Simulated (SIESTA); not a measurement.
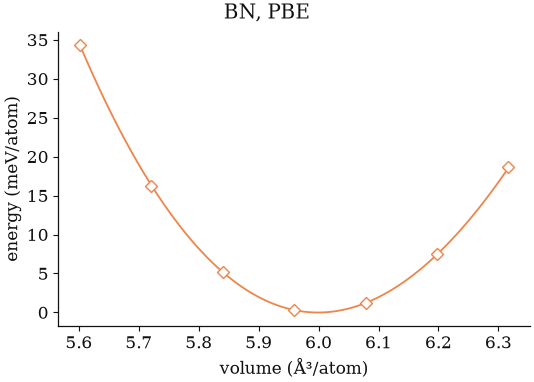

The plot gives the computed energy against volume for BN, space group F-43m (No. 216).

Structure:
```
CELL_PARAMETERS angstrom
0.00000 1.81300 1.81300
1.81300 0.00000 1.81300
1.81300 1.81300 0.00000
ATOMIC_POSITIONS crystal
N 0.25000 0.25000 0.25000
B 0.00000 0.00000 0.00000
```

Computed with SIESTA 5.4.2: DFT in numerical atomic orbitals with pseudopotentials, no spin polarisation; energies at scaled volumes of the given cell, shape and fractions fixed, counted from the fit's minimum, third-order Birch-Murnaghan fit. Level: PBE.

- k mesh: 13×13×13
- occupations: Fermi–Dirac
- smearing width: 0.05 eV
- potentials: PseudoDojo 0.4 standard, converted to PSML, two zetas on semicore shells
- program settings: basis DZP, mesh cutoff 800 Ry

This calculation gives: equilibrium volume 6.00 Å³/atom and bulk modulus 380 GPa.

Now the level changes from PBE to LDA. What happens?

The equilibrium volume falls from 6.00 to 5.79 Å³/atom (−3.5 %) and the bulk modulus rises from 380 to 406 GPa (+6.8 %). As usual, the local density approximation binds more tightly than this gradient-corrected functional.

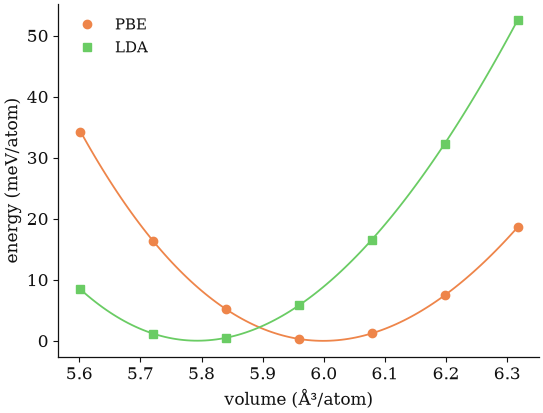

The two results together.

For both, limits of the calculation: mulliken charges mean little with such far-reaching orbitals.

V0 and the bulk modulus come from third-order Birch–Murnaghan fits.

Wall times with 2 atoms in the input: LDA single point (7 runs), 94 s to 2.2 min each; PBE single point (7 runs), 3.8 to 4.7 min each; LDA equation of state, 13 min; PBE equation of state, 30 min. They ran on one thread of Intel Xeon Platinum 8488C (Sapphire Rapids) or Intel Xeon at 2.5 GHz (Skylake/Cascade Lake). The times give a sense of scale, and aren't a controlled comparison. The hosts were shared with other jobs, which can slow a run.
